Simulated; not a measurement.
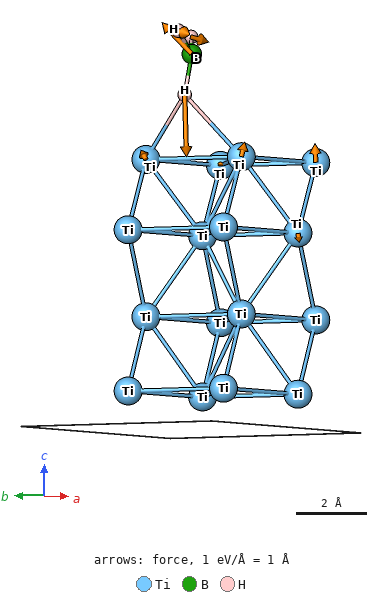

Starting geometry of a slab of composition Ti$_{16}$BH$_{3}$ (cut from the P6_3/mmc phase) with the computed forces as orange arrows. Style: ball-and-stick. Shown: the cell of the calculation, outlined in the plane, without the vacuum (origin shifted), from a free direction.

Case: 1 BH3 a cell, inverted, over a hollow Ti-Ti-Ti site. The slab is the (0 0 1) face of Ti with BH3 on it. 8 atoms are held fixed.

These are results of an electronic-structure code, DFT PBE+D3(BJ), scalar-relativistic, plane waves, PAW, not measurements.

Input
```yaml
crystal:
  lattice:
    - [5.7729299511, 0.0, 0.0]
    - [-2.8864649755, 4.9995039919, 0.0]
    - [0.0, 0.0, 26.6190234734]
  atoms:
    - { symbol: Ti, position: [0.3333333333, 0.1666666667, 0.3005369452] }
    - { symbol: Ti, position: [0.3333333333, 0.6666666667, 0.3005369452] }
    - { symbol: Ti, position: [0.8333333333, 0.1666666667, 0.3005369452] }
    - { symbol: Ti, position: [0.8333333333, 0.6666666667, 0.3005369452] }
    - { symbol: Ti, position: [0.1666666667, 0.3333333333, 0.3864544906] }
    - { symbol: Ti, position: [0.1666666667, 0.8333333333, 0.3864544906] }
    - { symbol: Ti, position: [0.6666666667, 0.3333333333, 0.3864544906] }
    - { symbol: Ti, position: [0.6666666667, 0.8333333333, 0.3864544906] }
    - { symbol: Ti, position: [0.3333333333, 0.1666666667, 0.4755776611] }
    - { symbol: Ti, position: [0.3333333333, 0.6666666667, 0.4755776611] }
    - { symbol: Ti, position: [0.8333333333, 0.1666666667, 0.4755776611] }
    - { symbol: Ti, position: [0.8333333333, 0.6666666667, 0.4755776611] }
    - { symbol: Ti, position: [0.1666666667, 0.3333333333, 0.5572808716] }
    - { symbol: Ti, position: [0.1666666667, 0.8333333333, 0.5572808716] }
    - { symbol: Ti, position: [0.6666666667, 0.3333333333, 0.5572808716] }
    - { symbol: Ti, position: [0.6666666667, 0.8333333333, 0.5572808716] }
    - { symbol: B, position: [0.0055495503, -0.0326863674, 0.6674239053] }
    - { symbol: H, position: [0.0, 0.0, 0.6233989995] }
    - { symbol: H, position: [-0.201161337, -0.1241759235, 0.6894382365] }
    - { symbol: H, position: [0.201161337, 0.1241759235, 0.6894382365] }
basis:
  ecutwfc: 420
kpoints:
  mp_grid: { grid: [4, 4, 1] }
hamiltonian:
  xc: pbe
  dispersion: d3bj
scf:
  occupations: { method: gaussian, width: 0.1 }
output:
  forces: true
  eigenvalues: true
  write_density: true
  write_potential: true
  elf: true
  volumetric_format: npy
relax:
  adjacent_minimum: "off"
  f_tol: 0.04
  max_steps: 100
  constraints: [{ sites: [0, 1, 2, 3, 4, 5, 6, 7] }]
efield:
  axis: 3
  dipole_correction: true
  ramp_width: 0.04
```

Run as
```bash
dft run input.yaml --threads 4 --pin off --max-ram 10240MiB --backend cpu --events-out ev --progress --plain --runs-dir out
```

Q: What follows when this structure is relaxed?

A: It isn't relaxed: the largest force vector, on H18, is 1.82 eV/Å. The final displacements have little in common with the starting forces (cosine between the two patterns 0.05). The energy falls by 2.726 eV per cell of the calculation in 16 geometry steps. The largest force component left free by the constraints goes from 1.8 to 0.035 eV/Å. H20 moves most: 2.06 Å at 63° to the normal (−c side). By element the largest moves are H 2.06 Å, B 1.94 Å, Ti 0.15 Å. The cell doesn't change. Near-neighbour distances that change, for instance: Ti16–H19 3.582 → 2.066 Å, Ti16–B17 3.392 → 2.177 Å, Ti13–B17 3.458 → 2.312 Å, Ti16–H18 2.424 → 2.020 Å. New near contacts form, among them: Ti16–H19 (3.58 → 2.07 Å). Bond angles that change, for instance: H18–B17–H19 117.1° → 99.0°, H18–B17–H20 117.1° → 105.9°. The run took 9.2 min on 4 threads of Arm Neoverse V2, with other jobs on the host, peak memory 2.2 GiB.

Limits of the set-up: the periodic images lie only 5.8 Å apart, so the values are limited by the cell's size.
